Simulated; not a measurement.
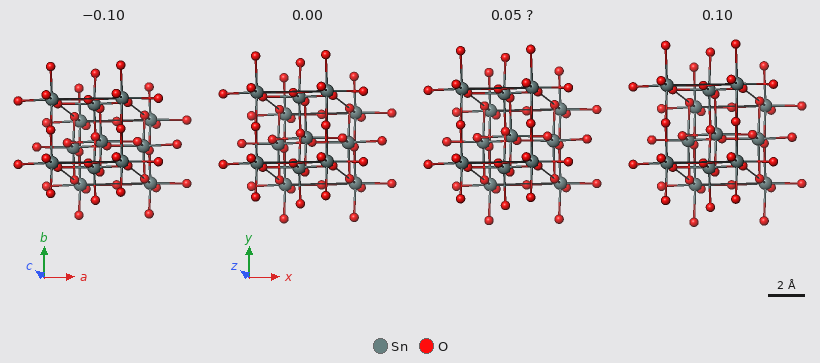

Energy scan for a crystal of SnO₂ (I4_1/amd), in which the cell is strained along y alone, with the atoms kept at their fractional coordinates. x, y and z are the Cartesian axes of the input. The picture is a ball-and-stick view of the conventional cell (2 times the calculation's cell), seen along the c axis, with a slight tilt. Lengths and directions refer to the drawn axes.

All numbers below come from an electronic-structure code, DFT r2SCAN, scalar-relativistic, plane waves, PAW. Set-up: plane-wave cutoff 500 eV; k-point mesh 10 × 10 × 10; occupations gaussian; smearing width 0.05 eV; no spin polarisation. Energies (free energies at the smearing named) are counted from the relaxed crystal.

```csv
strain,energy change (meV/atom)
−0.1000,230.6
−0.0750,118.2
−0.0500,48.0
−0.0250,11.0
0.0000,0.0
0.0250,9.2
0.0500,?
0.0750,70.1
0.0875,91.6
0.1000,114.9
```

Estimate the missing energy from the other rows, and compare with the calculation.

A straight line between the two neighbours gives 39.7 meV/atom. A cubic through the four nearest rows (0.0000, 0.0250, 0.0750, 0.0875) gives, with Lagrange weights, (−0.1429)(0.0) + (0.6000)(9.2) + (1.0000)(70.1) + (−0.4571)(91.6) = 33.7 meV/atom. The calculation gives 33.8 meV/atom, so the cubic is 0.1 meV/atom too low and the straight line 5.9 meV/atom too high, as the curve bends upwards here.

The whole profile:

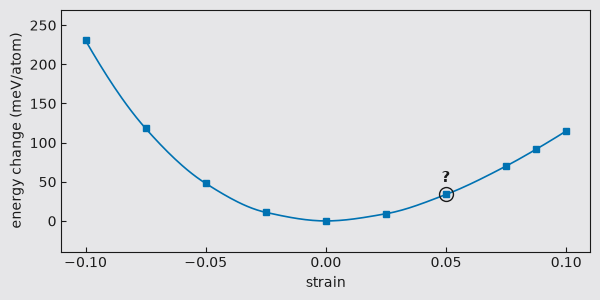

Cost: 10 of the runs behind this (r2SCAN single point; inputs of 6 atoms) took 15 to 50 s of wall time each (median 44 s), on 1 to 2 threads of Arm Neoverse V2 or Intel Xeon at 2.7 GHz. Launch command of the longest: `dft run input.yaml --threads 1 --pin off --max-ram 2560MiB --backend cpu --events-out ev --progress --plain --runs-dir out`. The hosts were shared with other jobs. The program was a development build.
